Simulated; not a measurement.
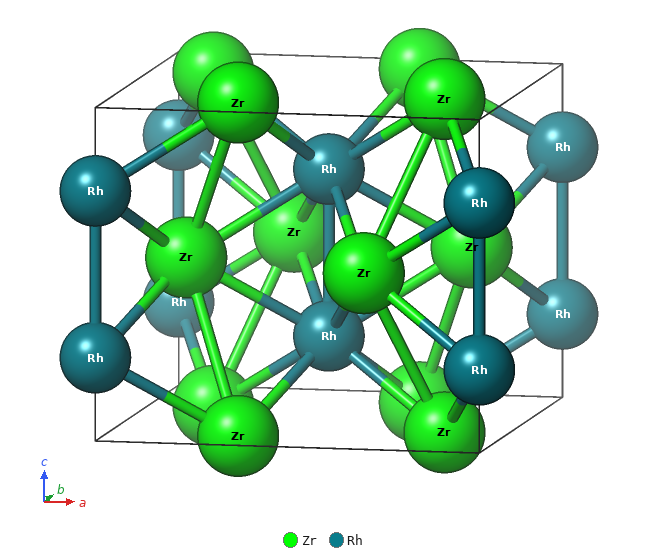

We look at a ball-and-stick model of the crystal slightly off an axis. The wireframe shows the conventional unit cell. Cell: a = 6.45 Å, b = 6.45 Å, c = 5.53 Å, α = 90.00°, β = 90.00°, γ = 90.00°.

The structure was taken from a structure as deposited in the Crystallography Open Database. Earlier steps of the study, as a rule a relaxation of our own, may have changed the cell and positions, so they can lie some per cent off the listed ones. The program was used for an electronic-structure calculation on it.

**Give a description of the structure.**

The structure is one of Zr$_{2}$Rh. It belongs to space group I4/mcm (No. 140) and has a body-centred tetragonal lattice. One cell contains 8 Zr, 4 Rh, 12 atoms in all. Neighbours within bonding distance: Zr 7 and Rh 10. Some metal-metal contacts may not be counted.

Results below were computed with DFT PBEsol, scalar-relativistic, plane waves, PAW; the settings were a cutoff energy of 420 eV, k-points about 0.19 Å⁻¹ apart, Gaussian smearing of 0.1 eV, no spin polarisation.

**Classify it as metallic or gapped, with the value.**

No gap: in this calculation bands cross the Fermi level.

**What are the atomic charges by Bader's partition?**

Zr +0.85 e; Rh -1.70 e.

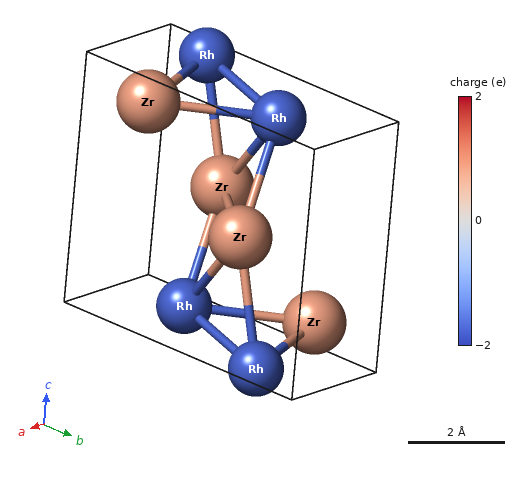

The atoms coloured by those charges. The run's cell of 6 atoms is drawn, so axes and origin can differ from the first picture.

**Is the structure relaxed at this level of theory?**

Yes. The largest force is 0.01 eV/Å. The pressure is 0.0 GPa, close to zero.

Run time: a run of the PBEsol single point behind this (6 atoms in its input) took 1.8 min of wall time on one thread of Arm Neoverse V1, with a peak memory of 0.8 GiB. The command was `dft run input.yaml --threads 1 --pin off --max-ram 2560MiB --backend cpu --events-out ev --progress --plain --runs-dir out`. The host was shared with other jobs. The program was a development build.
